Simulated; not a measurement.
Input

```
crystal:
  lattice:
    - [3.21, 0.0, 0.0]
    - [-1.605, 2.7799415461, 0.0]
    - [0.0, 0.0, 32.1803051422]
  atoms:
    - { symbol: S, position: [0.6666666667, 0.3333333333, 0.4504044479] }
    - { symbol: Ta, position: [0.0, 0.0, 0.5] }
    - { symbol: S, position: [0.3333333333, 0.6666666667, 0.5495955521] }
  periodic: [true, true, false]
basis:
  ecutwfc: 420
kpoints:
  mp_grid: { grid: [15, 15, 1] }
hamiltonian:
  xc: pbe
  dispersion: d3bj
scf:
  occupations: { method: gaussian, width: 0.1 }
output:
  forces: true
  stress: true
  eigenvalues: true
  write_density: true
  write_potential: true
  elf: true
  volumetric_format: npy
```

Launched as:

```sh
dft run input.yaml --threads 1 --pin off --max-ram 3072MiB --backend cpu --events-out ev --progress --plain --runs-dir out
```

Computed without spin polarisation.

Level of theory: DFT PBE+D3(BJ), scalar-relativistic, plane waves, PAW.

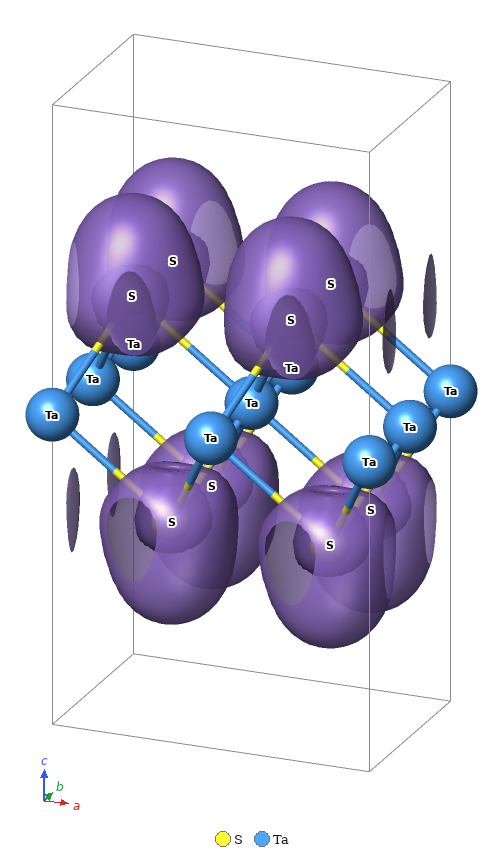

TaS2 (slab). Isosurface of the electron localisation function at 0.75 (purple), seen slightly off an axis. Core shells and regions of very low density are left out. Sticks mark near contacts.

Describe the localisation domains.

Answer. The ELF exceeds this value in two regions wrapped around S (the valence shell of each), counted in one cell of 3 atoms. Counts are for one cell; the picture repeats the cell along the surface.

Values along some short contacts:
Ta–S (2.45 Å): the ELF peaks at about 0.85 in the valence shell of S, 0.8 Å from its nucleus, and is about 0.40 at the midpoint.

Does the calculation give a band gap?

Answer. It is gapless in this calculation (a metal or semimetal).

The PBE+D3(BJ) single point behind this (3 atoms in its input) took 11 s of wall time on one thread of Arm Neoverse V1, with a peak memory of 0.48 GiB. The host was shared with other jobs. The program was a development build.
